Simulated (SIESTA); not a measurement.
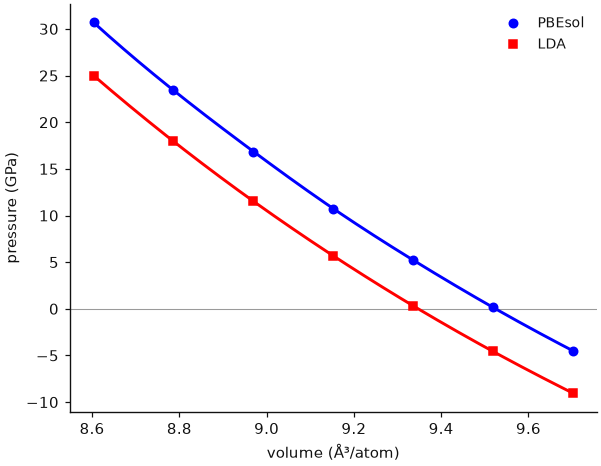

The picture above shows the pressure against volume, with one curve for each functional, for C (space group C2/m).

Calculation (SIESTA 5.4.2): DFT in numerical atomic orbitals with pseudopotentials, no spin polarisation; energies at scaled volumes of the given cell, shape and fractions fixed, counted from the fit's minimum, third-order Birch-Murnaghan fit. All runs: no spin polarisation.

- k mesh: 13×13×8
- occupations: Fermi–Dirac
- smearing width: 0.05 eV
- potentials: PseudoDojo 0.4 standard, converted to PSML, two zetas on semicore shells

Order the curves by fitted equilibrium volume, smallest first.

LDA 9.347, PBEsol 9.524 Å³/atom.

Order the curves by fitted bulk modulus, smallest first.

PBEsol 252.1, LDA 259.5 GPa.

Note: mulliken charges mean little with such far-reaching orbitals; the atomic fractions, and in a volume scan the shape, are frozen while scaling, which makes layered, chain and framework solids too stiff.

The computed values:

PBEsol:
| volume (Å³/atom) | pressure (GPa) |
| --- | --- |
| 8.6036 | 30.69 |
| 8.7866 | 23.42 |
| 8.9697 | 16.86 |
| 9.1527 | 10.74 |
| 9.3358 | 5.22 |
| 9.5188 | 0.15 |
| 9.7019 | −4.50 |

LDA:
| volume (Å³/atom) | pressure (GPa) |
| --- | --- |
| 8.6036 | 25.00 |
| 8.7866 | 17.95 |
| 8.9697 | 11.53 |
| 9.1527 | 5.68 |
| 9.3358 | 0.32 |
| 9.5188 | −4.57 |
| 9.7019 | −9.04 |

Wall time of the runs with 2 atoms in the input: LDA single point (7 runs), 22 to 29 s each; PBEsol single point (7 runs), 23 to 29 s each; LDA equation of state, 2.9 min; PBEsol equation of state, 3.1 min. They ran on one thread of Arm Neoverse V1. The times give a sense of scale, and aren't a controlled comparison. The hosts were shared with other jobs, which can slow a run.
